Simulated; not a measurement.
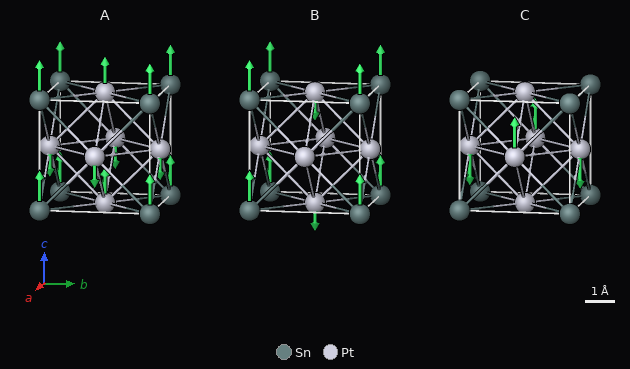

Three optical modes of solid SnPt₃ relaxed at 25 GPa at the zone centre, in no order (one member of each degenerate set). The green arrows are the displacements of the atoms (eigenvector over the root of the mass), of arbitrary overall length and sign. The picture is a ball-and-stick view of the cell of the calculation, seen slightly off an axis.

Level of theory: DFT LDA, scalar-relativistic, plane waves, PAW. Set-up: plane-wave cutoff 420 eV; k-point mesh 12 × 12 × 12; occupations fermi dirac; smearing width 0.15 eV; target pressure 25 GPa; no spin polarisation.

The frequencies depend somewhat on the k-mesh and the smearing.

Question: Order them from the lowest to the highest frequency (imaginary ones first).

Answer: C (120 cm⁻¹), B (136 cm⁻¹), A (223 cm⁻¹). C, T₂u: The Sn atoms stay at rest; all motion is along c; atoms of one kind move against one another, with no net shift of their sublattice. B, T₁u: All motion is along c; the kinetic energy is shared as Sn 58 %, Pt 42 %. A, T₁u: All motion is along c; the kinetic energy is shared as Pt 75 %, Sn 25 %. The crystal is metallic in this run.

A run of the LDA phonon calculation behind this took 10 min on one thread of Arm Neoverse V1, with a peak memory of 2.1 GiB. The command was `dft run input.yaml --threads 1 --pin off --max-ram 3072MiB --backend cpu --events-out ev --progress --plain --runs-dir out`. The host was shared, and the program was a development build.
